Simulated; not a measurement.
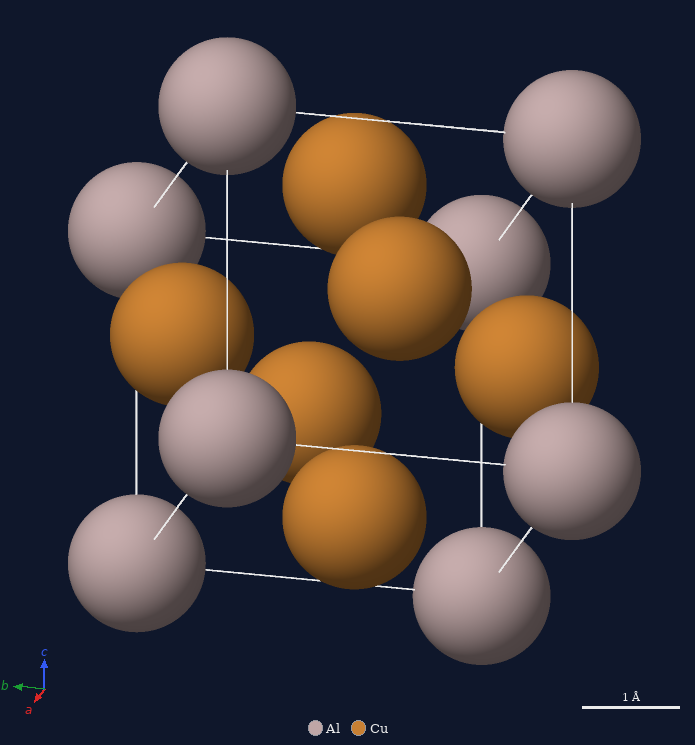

A spheres-only rendering, viewed from a general direction. Thin lines show the simulation cell, with boundary atoms drawn in all their periodic places.

Full input:
```yaml
crystal:
  lattice:
    - [3.6869278705, 0.0, 0.0]
    - [0.0, 3.6869278705, 0.0]
    - [0.0, 0.0, 3.6869278705]
  atoms:
    - { symbol: Al, position: [0.0, 0.0, 0.0] }
    - { symbol: Cu, position: [0.5, 0.5, 0.0] }
    - { symbol: Cu, position: [0.5, 0.0, 0.5] }
    - { symbol: Cu, position: [0.0, 0.5, 0.5] }
basis:
  ecutwfc: 420
kpoints:
  mp_grid: { grid: [8, 8, 8] }
hamiltonian:
  xc: pbe0
scf:
  occupations: { method: gaussian, width: 0.1 }
output:
  forces: true
  stress: true
  eigenvalues: true
  populations: true
  dos: { projected: true, de: 0.02 }
  bader: false
```
Run as:
```sh
dft run input.yaml --threads 2 --pin off --max-ram 5120MiB --backend cpu --events-out ev --progress --plain --runs-dir out
```

The calculation used an electronic-structure code, DFT PBE0, scalar-relativistic, plane waves, PAW, with a 420 eV plane-wave basis, an 8×8×8 k-point grid, Gaussian smearing of 0.1 eV, no spin polarisation.

> Classify it as metallic or gapped, with the value.

No gap: in this calculation bands cross the Fermi level.

> What is the computed pressure?

The computed pressure is -0.8 GPa (stretched: it would shrink).

Origin of the cell: a structure listed in the Materials Project. Earlier steps of the study may have refined or changed the cell and positions. It went into a calculation with the program.

Time and hardware: the PBE0 single point behind this (4 atoms in its input) took 3.7 min on 2 threads of Arm Neoverse N1, with a peak memory of 3.8 GiB. The host was shared with other jobs. The program was a development build.
